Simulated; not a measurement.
**Geometry relaxation, with input and output: ScC**

ScC (2 atoms in the cell), computed with DFT PBEsol, scalar-relativistic, plane waves, PAW, no spin polarisation.

The structure was made by swapping elements on the sites of another compound; it need not be a known phase. It belongs to a series of runs on one base structure; here: Ti -> Sc on all its sites, cell and atoms relaxed. Figures and captions count atoms from 1; the log counts them from 0 in places.

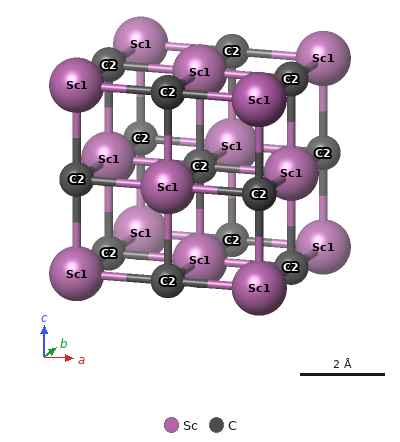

Fig. 1: The input geometry (ball-and-stick view of the cell 4 times as large as that of the calculation, set on its symmetry axes, seen slightly off an axis; atoms are numbered from 1 in the order of the input).

**Input file**
```yaml
crystal:
  lattice:
    - [0.0, 2.3175668097, 2.3175668097]
    - [2.3175668097, 0.0, 2.3175668097]
    - [2.3175668097, 2.3175668097, 0.0]
  atoms:
    - { symbol: Sc, position: [0.0, 0.0, 0.0] }
    - { symbol: C, position: [0.5, 0.5, 0.5] }
basis:
  ecutwfc: 420
kpoints:
  mp_grid: { grid: [16, 16, 16] }
hamiltonian:
  xc: pbesol
scf:
  occupations: { method: gaussian, width: 0.1 }
output:
  forces: true
  stress: true
  eigenvalues: true
  write_density: true
  write_potential: true
  elf: true
  volumetric_format: npy
relax:
  adjacent_minimum: "off"
  f_tol: 0.01
  max_steps: 60
  cell: { stress_tol: 0.1 }
```

Machine: 1 thread of Intel Xeon (Granite Rapids), 192 GiB of memory available, shared host.

Launched with:
```bash
dft run input.yaml --threads 1 --pin off --max-ram 2560MiB --backend cpu --events-out ev --progress --plain --runs-dir out
```

**Log**
```
Engine: dft, x86_64-unknown-linux-gnu
Pseudopotentials: kind: paw
Pseudopotential: Sc, paw, valence charge 11, recommended cutoff 420 eV (normal), Sc.paw
Pseudopotential: C, paw, valence charge 4, recommended cutoff 420 eV (normal), C.paw
Functional definition: PBEsol
  exchange = pbesol_x
  correlation = pbesol_c
Crystal: 2 atoms, lattice volume = 24.896 Å³
Basis set: ecut = 420 eV, 531 PW (Γ), exchange–correlation on 48×48×48 points (8 copies of the dense FFT grid, shifted against one another)
Bands: 12, of which v1, the nominal top of the filled ones, is band 8 counted from 1 (7 counted from 0)
Symmetry: 48 space group operations
Space group: Fm-3m (ITA 225), of the structure as read, at distance tolerance 2.9e-5 Å
k-points: 145 of 4096
Non-local potential: Sc, projectors of the file, l = 0: 3, l = 1: 2, l = 2: 3, l = 3: 1
Non-local potential: C, projectors of the file, l = 0: 2, l = 1: 2, l = 2: 1
PAW form: soft (Blöchl's): semilocal exchange-correlation on the pseudo side does not see the compensation charge
PAW frozen core: Sc, regenerated for the run's functional, and the local potential with it (the file was generated under x = pbe(κ = 0.804, μ = 0.2195149727645171), c = pbe(β = 0.06672455060314922))
PAW frozen core: C, regenerated for the run's functional, and the local potential with it (the file was generated under x = pbe(κ = 0.804, μ = 0.2195149727645171), c = pbe(β = 0.06672455060314922))
PAW one-centre angular grid: Sc, 590 points (default); XC on 64 Gauss nodes
PAW one-centre angular grid: C, 110 points (default); XC on 64 Gauss nodes
Initial density: superposition of atomic densities (neutral atoms: chi_scale 0, normalization atom), corrected by the library's trained network
Initial wavefunctions: pseudopotential atomic-orbital guess
Functional: x = pbesol(κ = 0.804, μ = 0.12345679012345678), c = pbesol(β = 0.046)
SCF iter   1: F=—  HF=-2358.456095 eV  |F-HF|=—  |Δ(HF+E_count)|=         —  Δρ=6.62e-3  dr2=1.12e-2  ethr=1.77e-3  ⟨swp⟩=4.1  Hψ=8223  notcnv=0
preconditioner: auto → none  [metal: Δε(μ)=0.021 eV  Ē_g=18.561 eV  σ=0.100 eV  W_gap=0.12  n_scr=8 (ndim 8)  ℏωp=26.8 eV  f_vac=0.000  D(μ)=1.27/eV (n_scr^D=14)  sad-step TF]
SCF iter   2: F=—  HF=-2358.452485 eV  |F-HF|=—  |Δ(HF+E_count)|=   3.61e-3  Δρ=3.63e-3  dr2=3.73e-3  ethr=7.46e-5  ⟨swp⟩=1.0  Hψ=2900  notcnv=0
SCF iter   3: F=—  HF=-2358.451438 eV  |F-HF|=—  |Δ(HF+E_count)|=   1.05e-3  Δρ=3.09e-4  dr2=1.07e-5  ethr=2.49e-5  ⟨swp⟩=2.0  Hψ=2181  notcnv=0  defer=2
SCF iter   4: F=—  HF=-2358.451442 eV  |F-HF|=—  |Δ(HF+E_count)|=   4.11e-6  Δρ=6.08e-5  dr2=5.10e-7  ethr=7.16e-8  ⟨swp⟩=2.2  Hψ=2336  notcnv=0  defer=1
iter 5 did not close the SCF: its close was put off for the readings that it lacked (scf_convergence_deferred on its scf_iter line)
SCF iter   5: F=-2358.451442 eV  HF=-2358.451442 eV  |F-HF|=1.59e-9  |Δ(HF+E_count)|=   2.75e-7  Δρ=5.00e-6  dr2=3.96e-9  ethr=3.40e-9  ⟨swp⟩=2.9  Hψ=2761  notcnv=0  defer=1
SCF iter   6: F=-2358.451442 eV  HF=-2358.451442 eV  |F-HF|=7.73e-12  |Δ(HF+E_count)|=  3.22e-10  Δρ=4.05e-7  dr2=1.67e-11  ethr=2.64e-11  ⟨swp⟩=4.8  Hψ=8051  notcnv=0
SCF 1 converged in 6 iterations: F = -2358.451442 eV  dr2 = 1.67e-11
  greatest PAW one-centre occupation: 0.998 electrons in one spin orbital (limit 2), on the Sc atom at site 0 (counted from 0), in its partial waves of l = 0
relax step   1: F+E_penalty+E_count = -2358.45144210 eV  Δ(F+E_penalty+E_count) = +0.000e0 eV  max|allowed force component| = 2.051e-29 eV/Å  Δτ_max = 0.0000 Å  P = -0.239 GPa  Ω = 24.896 Å³  (6 SCF iters, accepted)
Crystal: 2 atoms, lattice volume = 24.853 Å³
Initial density: handed on by an earlier stage of this run
Initial wavefunctions: those handed on with the density
iter 1 solved again at ethr=7.01e-8 eV; its pass at ethr=3.10e-3 eV (dr2=1.05e-5 eV) is discarded
SCF iter   1: F=—  HF=-2358.451523 eV  |F-HF|=—  |Δ(HF+E_count)|=         —  Δρ=1.76e-4  dr2=9.80e-6  ethr=7.01e-8  ⟨swp⟩=1.9  Hψ=11243  notcnv=0
preconditioner: auto → none  [metal: Δε(μ)=0.024 eV  Ē_g=18.576 eV  σ=0.100 eV  W_gap=0.13  n_scr=8 (ndim 8)  ℏωp=26.9 eV  f_vac=0.000  D(μ)=1.26/eV (n_scr^D=14)]
SCF iter   2: F=—  HF=-2358.451521 eV  |F-HF|=—  |Δ(HF+E_count)|=   2.00e-6  Δρ=3.96e-5  dr2=5.35e-7  ethr=6.53e-8  ⟨swp⟩=2.0  Hψ=2179  notcnv=0
iter 3 did not close the SCF: its close was put off for the readings that it lacked (scf_convergence_deferred on its scf_iter line)
SCF iter   3: F=-2358.451521 eV  HF=-2358.451521 eV  |F-HF|=2.45e-9  |Δ(HF+E_count)|=   8.00e-8  Δρ=5.83e-6  dr2=5.38e-9  ethr=3.57e-9  ⟨swp⟩=2.0  Hψ=2178  notcnv=0
iter 4 did not close the SCF: its close was put off for the readings that it lacked (scf_convergence_deferred on its scf_iter line)
SCF iter   4: F=-2358.451521 eV  HF=-2358.451521 eV  |F-HF|=2.72e-10  |Δ(HF+E_count)|=   4.36e-9  Δρ=1.22e-6  dr2=1.17e-10  ethr=3.59e-11  ⟨swp⟩=2.6  Hψ=2555  notcnv=0
iter 5 did not close the SCF: its close was put off for the readings that it lacked (scf_convergence_deferred on its scf_iter line)
SCF iter   5: F=-2358.451521 eV  HF=-2358.451521 eV  |F-HF|=4.55e-13  |Δ(HF+E_count)|=  2.85e-10  Δρ=5.93e-8  dr2=3.83e-13  ethr=1.00e-12  ⟨swp⟩=2.2  Hψ=2241  notcnv=0
SCF iter   6: F=-2358.451521 eV  HF=-2358.451521 eV  |F-HF|=0.00e0  |Δ(HF+E_count)|=  4.55e-13  Δρ=5.35e-9  dr2=5.21e-15  ethr=1.00e-12  ⟨swp⟩=3.0  Hψ=5673  notcnv=0
SCF 2 converged in 6 iterations: F = -2358.451521 eV  dr2 = 5.21e-15
relax step   2: F+E_penalty+E_count = -2358.45152067 eV  Δ(F+E_penalty+E_count) = -7.857e-5 eV  max|allowed force component| = 2.465e-30 eV/Å  Δτ_max = 0.0000 Å  P = +0.044 GPa  Ω = 24.853 Å³  energy of the carried Pulay correction = +5.262e-5 eV  (6 SCF iters, dr2 threshold 1.43e-7 eV, accepted)
Initial wavefunctions: pseudopotential atomic-orbital guess (no wavefunctions were taken with the density)
iter 1 solved again at ethr=8.62e-9 eV; its pass at ethr=3.10e-3 eV (dr2=1.29e-6 eV) is discarded
SCF iter   1: F=—  HF=-2358.451485 eV  |F-HF|=—  |Δ(HF+E_count)|=         —  Δρ=3.94e-6  dr2=7.32e-10  ethr=8.62e-9  ⟨swp⟩=3.1  Hψ=12933  notcnv=0
SCF iter   2: F=—  HF=-2358.451485 eV  |F-HF|=—  |Δ(HF+E_count)|=   2.38e-7  Δρ=1.88e-6  dr2=1.12e-10  ethr=4.88e-12  ⟨swp⟩=2.0  Hψ=2628  notcnv=0
iter 3 did not close the SCF: its close was put off for the readings that it lacked (scf_convergence_deferred on its scf_iter line)
SCF iter   3: F=-2358.451485 eV  HF=-2358.451485 eV  |F-HF|=8.19e-12  |Δ(HF+E_count)|=  2.46e-10  Δρ=3.51e-7  dr2=4.86e-12  ethr=1.00e-12  ⟨swp⟩=2.6  Hψ=2179  notcnv=0
iter 4 did not close the SCF: its close was put off for the readings that it lacked (scf_convergence_deferred on its scf_iter line)
SCF iter   4: F=-2358.451485 eV  HF=-2358.451485 eV  |F-HF|=0.00e0  |Δ(HF+E_count)|=  9.09e-12  Δρ=4.36e-8  dr2=1.29e-13  ethr=1.00e-12  ⟨swp⟩=1.0  Hψ=1740  notcnv=0
iter 5 did not close the SCF: its close was put off for the readings that it lacked (scf_convergence_deferred on its scf_iter line)
SCF iter   5: F=-2358.451485 eV  HF=-2358.451485 eV  |F-HF|=0.00e0  |Δ(HF+E_count)|=    0.00e0  Δρ=6.65e-9  dr2=3.36e-15  ethr=1.00e-12  ⟨swp⟩=1.0  Hψ=1740  notcnv=0
iter 6 did not close the SCF: its close was put off for the readings that it lacked (scf_convergence_deferred on its scf_iter line)
SCF iter   6: F=-2358.451485 eV  HF=-2358.451485 eV  |F-HF|=4.55e-13  |Δ(HF+E_count)|=    0.00e0  Δρ=7.72e-10  dr2=4.92e-17  ethr=1.00e-12  ⟨swp⟩=1.0  Hψ=1740  notcnv=0
SCF iter   7: F=-2358.451485 eV  HF=-2358.451485 eV  |F-HF|=0.00e0  |Δ(HF+E_count)|=    0.00e0  Δρ=1.35e-10  dr2=3.50e-18  ethr=1.00e-12  ⟨swp⟩=1.2  Hψ=4109  notcnv=0
SCF 3 converged in 7 iterations: F = -2358.451485 eV  dr2 = 3.50e-18
relax step   3: F+E_penalty+E_count = -2358.45148521 eV  Δ(F+E_penalty+E_count) = +3.546e-5 eV  max|allowed force component| = 2.975e-30 eV/Å  Δτ_max = 0.0000 Å  P = +0.041 GPa  Ω = 24.853 Å³  stress off target by 4.09e-2 GPa  SCF on the basis re-selected at this cell (its energy is not comparable with the rows above)  (7 SCF iters)
```

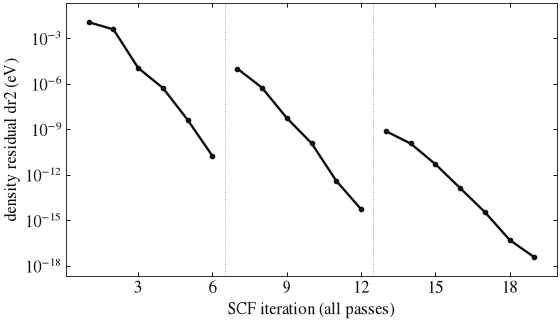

Fig. 2: Convergence of the self-consistent field: density residual dr2 against the SCF iteration. The dotted lines part the SCF passes of the relaxation: geometry steps, rejected trials and re-solves on a re-selected basis. The passes take 6, 6 and 7 iterations.

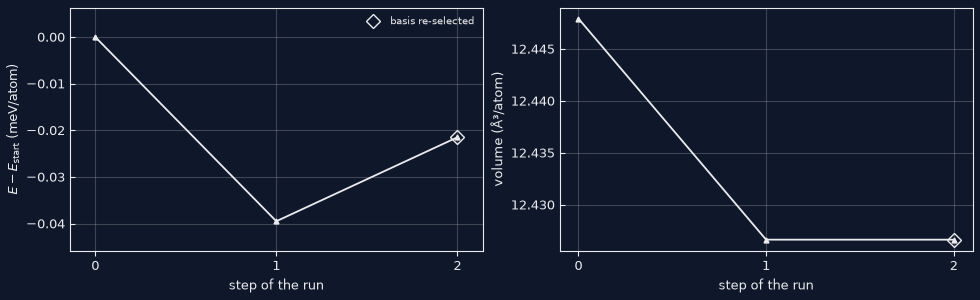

Fig. 3: Progress of the relaxation, step by step (the first geometry is step 0 here and step 1 in the log). After 1 geometry step the energy has fallen by next to nothing (0.0 meV per atom). All forces vanish by symmetry, so only the cell relaxes. Pressure: −0.24 GPa at the start and 0.04 GPa at the end. No atom moves by more than 0.005 Å relative to the cell. A last SCF at the same geometry on a re-selected plane-wave basis shifts the energy by +0.0 meV per atom.

```
basis re-selected at this cell: Δ(F+E_penalty+E_count) = +3.546e-5 eV, ΔP = -0.003 GPa vs the last step (what re-selecting the basis moved, of the pressure what is left beyond the Pulay correction that the steps carried, after the strain that the cell walked since its last selection, with what the two solves' SCF thresholds leave and, on support functions, any second-order correction that the steps lacked; it is no measure of the basis error at this ecutwfc). This SCF's stress stands 4.09e-2 GPa from its target on what of the cell is left free (relax.cell.stress_tol is 1.00e-1 GPa) and its largest allowed force component is 2.97e-30 eV/Å (relax.f_tol is 1.00e-2 eV/Å): within both
SCF converged after 7 iterations
Free energy (F): -2358.451485 eV
Harris-Foulkes:  -2358.451485 eV  (|F-HF|=0.00e0)
Internal energy: -2358.445172 eV  (E = F + TS)
E sigma→0 (E₀):  -2358.448328 eV
Entropy (-TS):   -0.006314 eV (-3.157 meV/atom)
Fermi energy:    10.697484 eV
--- Per-component energies (eV) ---
  E_band       = -111.905568
  E_kinetic    = 349.163661
  E_local      = -766.996398  (includes V_loc(G=0)·N_el)
  E_nonlocal   = 109.193675
  E_hartree    = 253.445921
  E_xc         = -152.028337
  E_vxc        = -189.232319  (∫ρ·V_xc dr)
  E_paw        = -1026.096804  (= ΣΔE_a)
  E_vpaw       = -120.926050  (= ΣTr[D̂ρ^β])
  E_aug_tail   = 0.000020  (compensation charges beyond the density's cutoff)
  E_ewald      = -1125.277036
  E_core_change = 0.150126  (= ΣΔE_core)
  E_smearing   = -0.006314  (= −TS)
  E_closure    = -0.000000  (closes the sum)
  Σ components = -2358.451485   (vs F -2358.451485, Δ=0.00e0)
--- Forces (eV/Å), atoms counted from 1 ---
  atom   1  Sc    -0.00000000    -0.00000000    -0.00000000
  atom   2  C      0.00000000    -0.00000000     0.00000000
  max |Σ_I F_I| component: 6.15e-30 eV/Å
--- Stress (GPa, compression-positive) ---
        0.040901      -0.000000      -0.000000
       -0.000000       0.040901      -0.000000
       -0.000000      -0.000000       0.040901
  P = ⅓ Tr σ = 0.0409 GPa (0.409 kbar)
--- Band table (eV; the first three rows and the last of 145) ---
  k-point 0: bands = ["-36.3861", "-14.9391", "-14.9391", "-14.9391", "0.3586", "12.9142", "12.9142", "12.9142", "13.8132", "13.8132", "13.8132", "14.9655"]
  k-point 1: bands = ["-36.3834", "-14.9598", "-14.9409", "-14.9409", "0.4343", "12.4267", "12.5602", "12.5602", "13.9411", "13.9411", "14.1017", "15.3195"]
  k-point 2: bands = ["-36.3760", "-15.0183", "-14.9459", "-14.9459", "0.6556", "11.5331", "11.9228", "11.9228", "14.1764", "14.1764", "14.4703", "16.0943"]
  k-point 144: bands = ["-36.2940", "-15.2455", "-15.2455", "-15.1208", "2.6083", "9.3297", "9.3297", "9.6643", "15.3743", "15.3743", "16.8199", "17.7956"]
--- Relaxed structure (2 steps of the walk, 2 accepted, 1 SCFs on fresh bases) ---
  F+E_penalty+E_count = -2358.45148521 eV   max|allowed force component| = 2.975e-30 eV/Å   (the final SCF, on the basis selected at the relaxed cell)
  cell:  # Å, volume = 24.8533 Å³
    - [-5.095372032895591e-34, 2.316244887777747, 2.316244887777747]
    - [2.316244887777747, -1.019074406579118e-34, 2.316244887777747]
    - [2.316244887777747, 2.316244887777747, 2.038148813158236e-34]
  atoms:
    - { symbol: Sc, position: [7.790754144847098e-36, -2.1640983735686376e-35, -9.522032843702006e-36] }
    - { symbol: C, position: [0.5, 0.5, 0.5] }
```

**Trajectory as extended XYZ (Å, eV, eV/Å), 3 frames, from step=1 to step=3**
```
2
Lattice="0.0000 2.3176 2.3176 2.3176 0.0000 2.3176 2.3176 2.3176 0.0000" Properties=species:S:1:pos:R:3:forces:R:3 step=1 energy=-2358.45144 pressure_GPa=-0.24
Sc    0.0000    0.0000    0.0000    0.0000   0.0000   0.0000
C     2.3176    2.3176    2.3176    0.0000   0.0000   0.0000
2
Lattice="0.0000 2.3162 2.3162 2.3162 0.0000 2.3162 2.3162 2.3162 0.0000" Properties=species:S:1:pos:R:3:forces:R:3 step=2 energy=-2358.45152 pressure_GPa=0.04
Sc    0.0000    0.0000    0.0000    0.0000   0.0000   0.0000
C     2.3162    2.3162    2.3162    0.0000   0.0000   0.0000
2
Lattice="0.0000 2.3162 2.3162 2.3162 0.0000 2.3162 2.3162 2.3162 0.0000" Properties=species:S:1:pos:R:3:forces:R:3 step=3 energy=-2358.45149 pressure_GPa=0.04
Sc    0.0000    0.0000    0.0000    0.0000   0.0000   0.0000
C     2.3162    2.3162    2.3162    0.0000   0.0000   0.0000
```

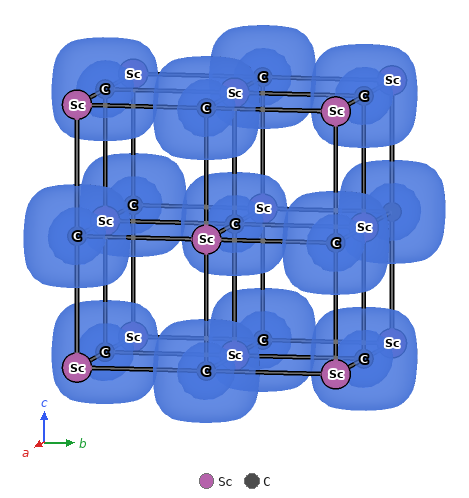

Fig. 4: Isosurface of the ELF at 0.7 (blue), seen slightly off an axis. Only the valence region is drawn (cores and ρ < 0.01 e/Å³ removed). Sticks mark near contacts. The outline is the cell set on symmetry axes. Profiles from the grid: Sc–C (2.32 Å): the ELF is about 0.25 at the midpoint; no shared pair; the contact is polar. The fields are those of the smooth PAW valence density.

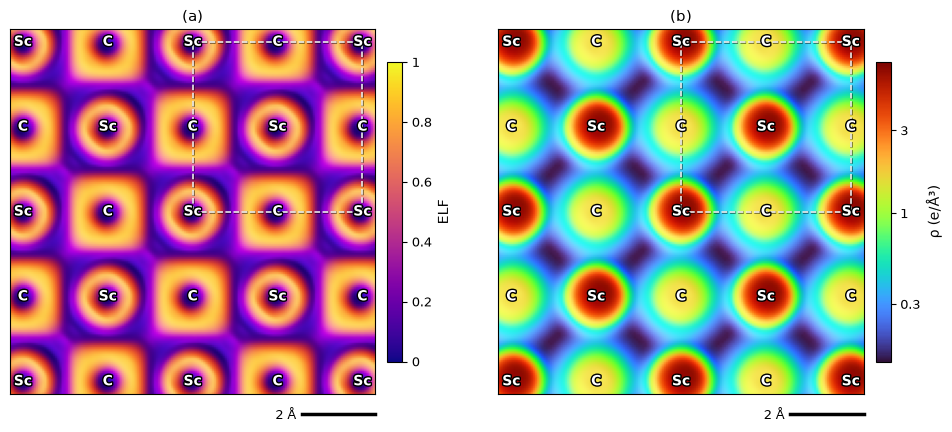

Fig. 5: (a) ELF; (b) valence charge density (pseudo) on the (001) plane of the conventional cell. Atoms in the plane: Sc and C. Sc–C (2.32 Å): ρ is about 0.37 e/Å³ halfway; the ELF is about 0.25 at the midpoint (no shared pair; the contact is polar). Away from the nuclei the density in this plane falls to 0.14 e/Å³ at its lowest. The strong features right at Sc lie inside the PAW spheres (semicore, d or f shells) and say nothing about bonding.

**Key numbers**

| quantity | value |
| --- | --- |
| outcome | converged |
| space group (tolerance 0.01 Å) | Fm-3m (225) |
| electrons treated | 15 |
| free energy | −2358.4515 eV |
| Fermi energy | 10.697 eV |
| gap on the k-point mesh | none (metallic) |
| pressure | 0.04 GPa |
| final volume | 24.85 Å³ |
| largest force (length of the vector) at the end | under 0.001 eV/Å |
| final cell | a = 3.276 Å, b = 3.276 Å, c = 3.276 Å, α = 60.00°, β = 60.00°, γ = 60.00° |
| wall time | 4.8 s |
| peak memory | 0.4 GiB |
